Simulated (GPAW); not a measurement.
# BaS (Fm-3m) in GPAW: convergence with density grid spacing (A)

Aim: find how far density grid spacing (A) must go before the results for BaS settle, at r2SCAN. This setting moves, with any that are tied to it; all else stays.

All numbers are computed with GPAW 26.7.0; they aren't measurements. Logs are shortened: lines on timing, memory, paths and dates and some standing lists are left out, and cuts for length are marked. The log counts tension as positive stress, the text compression.

## Step 1: Starting point

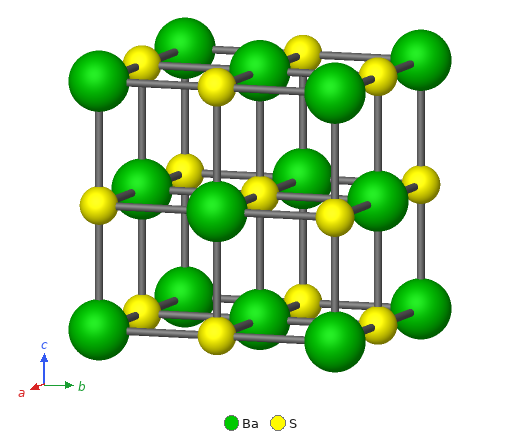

The structure, seen slightly off an axis (barium green, sulfur yellow).

## Step 2: With density grid spacing (A) 0.24

run.py

```python
from ase import Atoms
from ase.dft.bandgap import bandgap
from ase.io import write
from ase.units import GPa
from gpaw import GPAW, PW

atoms = Atoms(['Ba', 'S'],
              cell=[[0.0, 3.19375, 3.19375],
                    [3.19375, 0.0, 3.19375],
                    [3.19375, 3.19375, 0.0]],
              scaled_positions=[[0.0, 0.0, 0.0],
                                [0.5, 0.5, 0.5]],
              pbc=True)

calc = GPAW(mode=PW(600),
            h=0.24,
            xc='MGGA_X_R2SCAN+MGGA_C_R2SCAN',
            kpts={'size': (7, 7, 7), 'gamma': True},
            occupations={'name': 'fermi-dirac', 'width': 0.05},
            nbands=16,
            convergence={'density': 1e-05, 'energy': 1e-05},
            maxiter=100,
            txt='gpaw.txt')
atoms.calc = calc
energy = atoms.get_potential_energy()
forces = atoms.get_forces()
stress = atoms.get_stress()
calc.write('gs.gpw')
write('result.traj', atoms)
print(f'Energy: {energy:.6f} eV')
print('Forces (eV/A):')
print(forces.round(4))
print('Stress (GPa):', (stress / GPa).round(3))
print('Fermi level:', round(calc.get_fermi_level(), 4), 'eV')
print(f'Gap: {bandgap(calc)[0]:.4f} eV, direct: {bandgap(calc, direct=True)[0]:.4f} eV')
```

Potentials or basis: GPAW PAW data sets (gpaw-data 1.2.1), pw.

Launch:

```
$ OMP_NUM_THREADS=1 python run.py
```

It took 26 s on 1 thread of Arm Neoverse V1, shared host; peak memory 0.29 GiB.

Results:

| Property | Result |
| --- | --- |
| Free energy | -29.7823 eV |
| Pressure | 1.2 GPa |
| Band gap on the k mesh | 2.54 eV, indirect (least direct gap 2.68 eV) |

## Step 3: With density grid spacing (A) 0.2

Edit run.py of step 2 so:

```diff
@@ -15,3 +15,3 @@
 calc = GPAW(mode=PW(600),
-            h=0.24,
+            h=0.2,
             xc='MGGA_X_R2SCAN+MGGA_C_R2SCAN',
```

Potentials or basis: GPAW PAW data sets (gpaw-data 1.2.1), pw.

Launch:

```
$ OMP_NUM_THREADS=1 python run.py
```

Wall time 50 s (1 thread of Arm Neoverse V1, shared host); peak memory 0.29 GiB.

Results:

| Item | Value |
| --- | --- |
| Free energy | -29.7829 eV |
| Pressure | 1.2 GPa |
| Band gap on the k mesh | 2.54 eV, indirect (least direct gap 2.68 eV) |

## Step 4: With density grid spacing (A) 0.17

Edit run.py of step 3 so:

```diff
@@ -15,3 +15,3 @@
 calc = GPAW(mode=PW(600),
-            h=0.2,
+            h=0.17,
             xc='MGGA_X_R2SCAN+MGGA_C_R2SCAN',
```

Launch:

```
$ OMP_NUM_THREADS=1 python run.py
```

Wall time 75 s (1 thread of Arm Neoverse V1, shared host); peak memory 0.3 GiB.

Results:

| Item | Value |
| --- | --- |
| Free energy | -29.7829 eV |
| Pressure | 1.2 GPa |
| Band gap on the k mesh | 2.54 eV, indirect (least direct gap 2.68 eV) |

## Step 5: With density grid spacing (A) 0.15

Edit run.py of step 4 so:

```diff
@@ -15,3 +15,3 @@
 calc = GPAW(mode=PW(600),
-            h=0.17,
+            h=0.15,
             xc='MGGA_X_R2SCAN+MGGA_C_R2SCAN',
```

Launch:

```
$ OMP_NUM_THREADS=1 python run.py
```

Run time: 78 s. Hardware: 1 thread of Arm Neoverse V1, shared host; peak memory 0.32 GiB.

The run converged. Its results:

```yaml
Free_energy: -29.7829 eV
Pressure: 1.2 GPa
Band_gap_on_the_k_mesh: 2.54 eV, indirect (least direct gap 2.68 eV)
```

## Step 6: With density grid spacing (A) 0.13

Edit run.py of step 5 so:

```diff
@@ -15,3 +15,3 @@
 calc = GPAW(mode=PW(600),
-            h=0.15,
+            h=0.13,
             xc='MGGA_X_R2SCAN+MGGA_C_R2SCAN',
```

Potentials or basis: GPAW PAW data sets (gpaw-data 1.2.1), pw.

Launch:

```
$ OMP_NUM_THREADS=1 python run.py
```

Wall time 2.5 min (1 thread of Arm Neoverse V1, shared host); peak memory 0.34 GiB.

It converged, with:

```yaml
Free_energy: -29.7828 eV
Pressure: 1.2 GPa
Band_gap_on_the_k_mesh: 2.54 eV, indirect (least direct gap 2.68 eV)
```

## Step 7: With density grid spacing (A) 0.11

Edit run.py of step 6 so:

```diff
@@ -15,3 +15,3 @@
 calc = GPAW(mode=PW(600),
-            h=0.13,
+            h=0.11,
             xc='MGGA_X_R2SCAN+MGGA_C_R2SCAN',
```

Launch:

```
$ OMP_NUM_THREADS=1 python run.py
```

Wall time 4 min (1 thread of Arm Neoverse V1, shared host); peak memory 0.4 GiB.

Results (log left out):

| Item | Value |
| --- | --- |
| Free energy | -29.7828 eV |
| Pressure | 1.2 GPa |
| Band gap on the k mesh | 2.54 eV, indirect (least direct gap 2.68 eV) |

## Step 8: With density grid spacing (A) 0.09

Edit run.py of step 7 so:

```diff
@@ -15,3 +15,3 @@
 calc = GPAW(mode=PW(600),
-            h=0.11,
+            h=0.09,
             xc='MGGA_X_R2SCAN+MGGA_C_R2SCAN',
```

Potentials or basis: GPAW PAW data sets (gpaw-data 1.2.1), pw.

Launch:

```
$ OMP_NUM_THREADS=1 python run.py
```

gpaw.txt:

```text
__  _  _
 | _ |_)|_||  |
 |__||  | ||/\| - 26.7.0

Input parameters:
  mode=PW(ecut=600.0),
  convergence={'density': 1e-05, 'energy': 1e-05},
  h=0.09,
  kpts=MonkhorstPack(size=(7, 7, 7), gamma=True),
  maxiter=100,
  nbands=16,
  occupations=Occupations(name='fermi-dirac', width=0.05),
  xc=XC(name='MGGA_X_R2SCAN+MGGA_C_R2SCAN')

Diagonalizing LCAO Hamiltonian
Converting LCAO to pw mode

                 S

       Ba

Atoms  # Å, Bohr magnetons
|   | symbol |        x |        y |        z |    initial magnetic moments |
|---|--------|----------|----------|----------|-----------------------------|
| 0 |     Ba | 0.000000 | 0.000000 | 0.000000 | ( 0.0000,  0.0000,  0.0000) |
| 1 |      S | 3.193750 | 3.193750 | 3.193750 | ( 0.0000,  0.0000,  0.0000) |

Unit cell  # Å
| periodic |        x |        y |        z |  lengths |    angles |
|----------|----------|----------|----------|----------|-----------|
|      yes | 0.000000 | 3.193750 | 3.193750 | 4.516645 | 60.000000 |
|      yes | 3.193750 | 0.000000 | 3.193750 | 4.516645 | 60.000000 |
|      yes | 3.193750 | 3.193750 | 0.000000 | 4.516645 | 60.000000 |

Number of symmetries: 48
Symmetry operations  # r_c * U_cc + t_c -> r_c
|    | kind |            matrix            |
|----|------|------------------------------|
|  0 |  σ   |  1, 0, 0,  1, 0,-1,  1,-1, 0 |
|  1 |  C2  |  1, 0, 0,  1,-1, 0,  1, 0,-1 |
|  2 |  E   |  1, 0, 0,  0, 1, 0,  0, 0, 1 |
|  3 |  σ   |  1, 0, 0,  0, 0, 1,  0, 1, 0 |
|  4 |  C4  |  1, 0,-1,  1, 0, 0,  1,-1, 0 |
|  5 |  S6  |  1, 0,-1,  1,-1, 0,  1, 0, 0 |
|  6 |  σ   |  1, 0,-1,  0, 1,-1,  0, 0,-1 |
|  7 |  C3  |  1, 0,-1,  0, 0,-1,  0, 1,-1 |
|  8 |  S6  |  1,-1, 0,  1, 0, 0,  1, 0,-1 |
|  9 |  C4  |  1,-1, 0,  1, 0,-1,  1, 0, 0 |
| 10 |  C3  |  1,-1, 0,  0,-1, 1,  0,-1, 0 |
| 11 |  σ   |  1,-1, 0,  0,-1, 0,  0,-1, 1 |
| 12 |  σ   |  0, 1, 0,  1, 0, 0,  0, 0, 1 |
| 13 |  C4  |  0, 1, 0,  0, 1,-1, -1, 1, 0 |
| 14 |  C3  |  0, 1, 0,  0, 0, 1,  1, 0, 0 |
| 15 |  S6  |  0, 1, 0, -1, 1, 0,  0, 1,-1 |
| 16 |  C2  |  0, 1,-1,  1, 0,-1,  0, 0,-1 |
| 17 |  σ   |  0, 1,-1,  0, 1, 0, -1, 1, 0 |
| 18 |  S4  |  0, 1,-1,  0, 0,-1,  1, 0,-1 |
| 19 |  C4  |  0, 1,-1, -1, 1, 0,  0, 1, 0 |
| 20 |  C3  |  0, 0, 1,  1, 0, 0,  0, 1, 0 |
| 21 |  σ   |  0, 0, 1,  0, 1, 0,  1, 0, 0 |
| 22 |  S6  |  0, 0, 1,  0,-1, 1, -1, 0, 1 |
| 23 |  C4  |  0, 0, 1, -1, 0, 1,  0,-1, 1 |
| 24 |  S4  |  0, 0,-1,  1, 0,-1,  0, 1,-1 |
| 25 |  C3  |  0, 0,-1,  0, 1,-1,  1, 0,-1 |
| 26 |  C2  |  0, 0,-1,  0,-1, 0, -1, 0, 0 |
| 27 |  S6  |  0, 0,-1, -1, 0, 0,  0,-1, 0 |
| 28 |  S4  |  0,-1, 1,  1,-1, 0,  0,-1, 0 |
| 29 |  C4  |  0,-1, 1,  0, 0, 1, -1, 0, 1 |
| 30 |  C2  |  0,-1, 1,  0,-1, 0,  1,-1, 0 |
| 31 |  σ   |  0,-1, 1, -1, 0, 1,  0, 0, 1 |
| 32 |  C3  |  0,-1, 0,  1,-1, 0,  0,-1, 1 |
| 33 |  S6  |  0,-1, 0,  0, 0,-1, -1, 0, 0 |
| 34 |  S4  |  0,-1, 0,  0,-1, 1,  1,-1, 0 |
| 35 |  C2  |  0,-1, 0, -1, 0, 0,  0, 0,-1 |
| 36 |  C2  | -1, 1, 0,  0, 1, 0,  0, 1,-1 |
| 37 |  S6  | -1, 1, 0,  0, 1,-1,  0, 1, 0 |
| 38 |  S4  | -1, 1, 0, -1, 0, 1, -1, 0, 0 |
| 39 |  C3  | -1, 1, 0, -1, 0, 0, -1, 0, 1 |
| 40 |  S6  | -1, 0, 1,  0, 0, 1,  0,-1, 1 |
| 41 |  C2  | -1, 0, 1,  0,-1, 1,  0, 0, 1 |
| 42 |  C3  | -1, 0, 1, -1, 1, 0, -1, 0, 0 |
| 43 |  S4  | -1, 0, 1, -1, 0, 0, -1, 1, 0 |
| 44 |  C2  | -1, 0, 0,  0, 0,-1,  0,-1, 0 |
| 45 |  i   | -1, 0, 0,  0,-1, 0,  0, 0,-1 |
| 46 |  σ   | -1, 0, 0, -1, 1, 0, -1, 0, 1 |
| 47 |  C2  | -1, 0, 0, -1, 0, 1, -1, 1, 0 |

BZ-sampling:
  Number of BZ points: 343
  Number of IBZ points: 20

  Monkhorst-Pack size: [7, 7, 7]
  Monkhorst-Pack shift: [0, 0, 0]

K-points  # in reciprocal-cell coordinates
|     |                                coordinates |     weight |
|-----|--------------------------------------------|------------|
|   0 | (  0.00000000,   0.00000000,   0.00000000) | 0.00291545 |
|   1 | (  0.14285714,   0.14285714,   0.00000000) | 0.01749271 |
|   2 | (  0.14285714,   0.14285714,   0.14285714) | 0.02332362 |
|   3 | (  0.28571429,   0.14285714,   0.14285714) | 0.03498542 |
|   4 | (  0.28571429,   0.28571429,   0.00000000) | 0.01749271 |
|   5 | (  0.28571429,   0.28571429,   0.14285714) | 0.06997085 |
|   6 | (  0.28571429,   0.28571429,   0.28571429) | 0.02332362 |
|   7 | (  0.42857143,  -0.28571429,  -0.28571429) | 0.03498542 |
|   8 | (  0.42857143,   0.28571429,  -0.42857143) | 0.13994169 |
|   9 | (  0.42857143,   0.28571429,  -0.28571429) | 0.06997085 |
| ... |                                            |            |
|  19 | (  0.42857143,   0.42857143,   0.42857143) | 0.02332362 |

Plane wave coefficients: 2186
Cutoff: 600.0 eV

Spin-components: 1 (collinear spins)
Bands:           16
Projectors:      11
Spin-degeneracy: 2
Datatype:        complex128

Parallelization:
  kpt:    1
  domain: 1
  band:   1

Density:
  Valence electrons: 16.0
  Components: 1
  Grid points: [54 54 54]
  Charge: 0.0  # |e|

Potential:
  Grid points: [54 54 54]

species:
  Ba:
    name:    Barium
    Z:       56.0
    valence: 10
    core:    46
    charge:  0.0  # [|e|]
    compensation charges:
      type: gauss
      rc: 0.37  # [Å]
      lmax: 2
    cutoffs:
      filter: 2.06  # [Å]
      core: 2.33  # [Å]
    projectors
    | kind |    occ | energy [eV] | rcut [Å] |
    |------|--------|-------------|----------|
    |   5s |  2.000 |     -33.644 |    1.164 |
    |   6s |  2.000 |      -3.229 |    1.164 |
    |   5p |  6.000 |     -18.744 |    1.164 |
    |    p |        |       0.000 |    1.164 |
    |    d |        |       0.000 |    1.164 |
    |    d |        |      27.211 |    1.164 |

    Using partial waves for Ba as LCAO basis

  S:
    name:    Sulfur
    Z:       16.0
    valence: 6
    core:    10
    charge:  0.0  # [|e|]
    compensation charges:
      type: gauss
      rc: 0.24  # [Å]
      lmax: 2
    cutoffs:
      filter: 1.77  # [Å]
      core: 1.66  # [Å]
    projectors
    | kind |    occ | energy [eV] | rcut [Å] |
    |------|--------|-------------|----------|
    |   3s |  2.000 |     -17.254 |    0.974 |
    |   3p |  4.000 |      -7.008 |    0.979 |
    |    s |        |       9.957 |    0.974 |
    |    p |        |      20.203 |    0.979 |
    |    d |        |       0.000 |    0.900 |

    Using partial waves for S as LCAO basis

Reference energy: -232135.462409  # eV

eigensolver:
  PPCG
  Converge bands: occupied
  niter=2

density mixing:
  MSR1-Mixer
  Pratt-step length: 0.05
  Maximum mixing coefficient: 0.75
  Old densities: 10
  SVD Regularization: 0.005
  Good broyden scale: 1.0
  Trust region scale: 1.0
  Backstep threshold: 4.0
  History deletion threshold: 6.0
  Fourier metric: weight=20.0, sigma=0.015

occupation numbers:
  Fermi-Dirac:
    width: 0.0500  # eV

poisson solver:
  ecut: 4800.0  # eV

xc functional:
  name: MGGA_X_R2SCAN+MGGA_C_R2SCAN with 2 nearest neighbor stencil

convergence criteria:
- Maximum integral of absolute [dens]ity change: 1e-05 electrons / valence electron
- Maximum [total energy] change in last 3 cyles: 1e-05 eV / valence electron
- Maximum integral of absolute [eigenst]ate change: 4e-08 eV^2 / valence electron
maximum number of iterations: 100

SCF iterations
|iter     | |      energy | eigst |  dens |
|---------|-|-------------|-------|-------|
|iter:   1| |  -34.988806 | -0.18 |       |
|iter:   2| |  -30.132924 | -1.76 | -1.03 |
|iter:   3| | -747.942790 | +0.98 | -1.04 |
|iter:   4| |  -30.108038 | +1.59 | +0.35 |
|iter:   5| |  -29.804469 | -0.10 | -0.90 |
|iter:   6| |  -29.784081 | -2.05 | -1.61 |
|iter:   7| |  -29.783078 | -3.52 | -1.95 |
|iter:   8| |  -29.783007 | -4.23 | -2.55 |
|iter:   9| |  -29.782750 | -5.06 | -2.66 |
|iter:  10| |  -29.782735 | -6.08 | -3.39 |
|iter:  11| |  -29.782736c| -7.08 | -4.21 |
|iter:  12| |  -29.782736c| -7.42c| -4.83 |
|iter:  13| |  -29.782736c| -8.14c| -5.17c|

Converged in 13 steps
Energy contributions relative to reference atoms: (reference = -232135.462409)

Energy contributions:
  Kinetic:          -4.169622
  Coulomb:           5.784706
  Zero:             -0.673254
  External:          0.000000
  Xc:              -30.724566
  Entropy:          -0.000000
  Spinorbit:         0.000000
  ----------------------------
  Free energy:     -29.782736
  Extrapolated:    -29.782736

dipole moment: (-38.535323, -38.535323, -38.535323)  # |e|*Ang

Fermi level: 6.154
Eigenvalues  # (at kpt = [0.000, 0.000, 0.000])
| band index |      eig [eV] | occ [0-2] |
|------------|---------------|-----------|
|          0 |       -22.116 |     2.000 |
|          1 |        -6.809 |     2.000 |
|          2 |        -6.809 |     2.000 |
|          3 |        -6.809 |     2.000 |
|          4 |        -6.154 |     2.000 |
|          5 |         4.625 |     2.000 |
[... 8 lines left out ...]
|         14 |        13.722 |     0.000 |
|         15 |        19.990 |     0.000 |

Gap: 2.545 eV
Transition (v -> c):
  (s=0, k=0, n=7, [0.00, 0.00, 0.00]) -> (s=0, k=16, n=8, [0.43, 0.43, 0.00])
Direct/indirect transitions are different
Direct gap: 2.682 eV
Transition at: (s=0, k=16, n=7, [0.43, 0.43, 0.00])

Forces  # eV/Ang
|       x |        y |        z |
|---------|----------|----------|
| 0.00000 | -0.00000 | -0.00000 |  # Ba   0
| 0.00000 |  0.00000 |  0.00000 |  # S    1

Stress tensor  # eV/Ang^3
|         x |         y |         z |
|-----------|-----------|-----------|
| -0.007529 | -0.000000 | -0.000000 |
| -0.000000 | -0.007529 |  0.000000 |
| -0.000000 |  0.000000 | -0.007529 |

# Writing to gs.gpw (mode='')
```

Run time: 7.9 min. Hardware: 1 thread of Arm Neoverse V1, shared host; peak memory 0.53 GiB.

Results:

| Quantity | Value |
| --- | --- |
| Free energy | -29.7827 eV |
| Pressure | 1.2 GPa |
| Band gap on the k mesh | 2.54 eV, indirect (least direct gap 2.68 eV) |

## Step 9: Result

| density grid spacing (A) | energy less the tightest run, at zero smearing (meV/atom) | SCF cycles | CPU time (s) | peak memory (GiB) |
| --- | --- | --- | --- | --- |
| 0.24 | 0.22 | 13 | 26 | 0.29 |
| 0.2 | -0.10 | 13 | 50 | 0.29 |
| 0.17 | -0.09 | 13 | 75 | 0.3 |
| 0.15 | -0.06 | 13 | 78 | 0.32 |
| 0.13 | -0.04 | 13 | 150 | 0.34 |
| 0.11 | -0.01 | 13 | 240 | 0.4 |
| 0.09 | 0.00 | 13 | 470 | 0.53 |

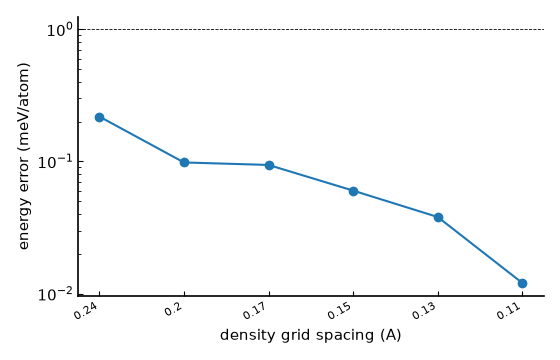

Size of the energy error against the tightest run, which is left out; errors under 0.01 meV/atom are drawn at 0.01, and the dashed line marks 1 meV/atom.

Against the tightest run, the energy stays within 1 meV/atom from 0.24 on. The tightest run that finished is the yardstick and may itself not be fully converged.

Caveats: the PAW data sets were made with another functional, which shifts forces and pressure a little; spin-orbit coupling is left out, which moves the levels of the heavy elements; an odd mesh through Γ misses points on the zone boundary, where band edges often lie.
